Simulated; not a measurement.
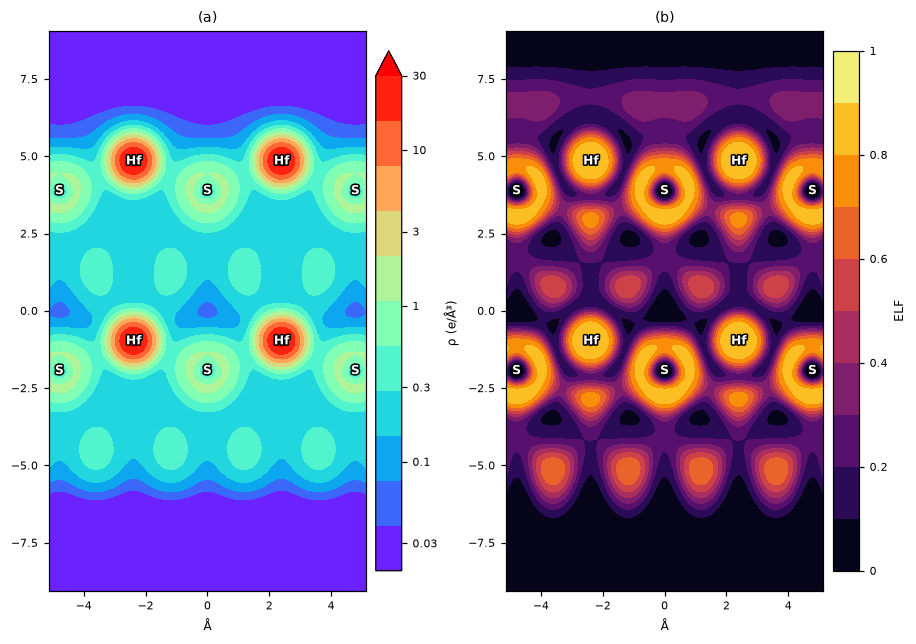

Figure. HfS (slab). (a) valence charge density (pseudo); (b) electron localisation function on the (11̄0) plane of the calculation cell, a cut from vacuum to vacuum.

Not relaxed (largest force component 0.3 eV/Å).

These are results of an electronic-structure code, DFT LDA, scalar-relativistic, plane waves, PAW, not measurements.

Core electrons are frozen (PAW), and the valence fields are smoothed inside the atomic spheres.

```xyz
8
Lattice="3.3584 0.0000 0.0000 0.0000 3.4075 0.0000 0.0000 0.0000 24.6949" Properties=species:S:1:pos:R:3 pbc="T T T"
S     0.0000    1.7037    7.5001
Hf    1.6792    0.0000    8.4694
S     1.6792    1.7037   10.4084
Hf    0.0000    0.0000   11.3779
S     0.0000    1.7037   13.3170
Hf    1.6792    0.0000   14.2865
S     1.6792    1.7037   16.2256
Hf    0.0000    0.0000   17.1948
```

Question: Describe what can be read from this map.

Answer: The plane passes through S and Hf nuclei. Hf–S (2.58 Å): ρ is about 0.39 e/Å³ halfway; the ELF peaks at about 0.85 in the valence shell of S, 0.8 Å from its nucleus, and is about 0.30 at the midpoint: no shared electron pair shows on this line. The density dies away to nearly zero in the vacuum. The features right at Hf lie inside the PAW spheres, where the map follows smoothed inner orbitals and isn't to be read closely.

Question: Metal or insulator at this level of theory?

Answer: It has no gap at the Fermi level in this calculation.

The LDA single point behind this (8 atoms in its input) took 84 s of wall time on one thread of virtual AMD Turin (Zen 5), with a peak memory of 0.8 GiB. Command: `dft run input.yaml --threads 1 --pin off --max-ram 2560MiB --backend cpu --events-out ev --progress --plain --runs-dir out`. The host was shared, so the time is rough. The program was a development build.
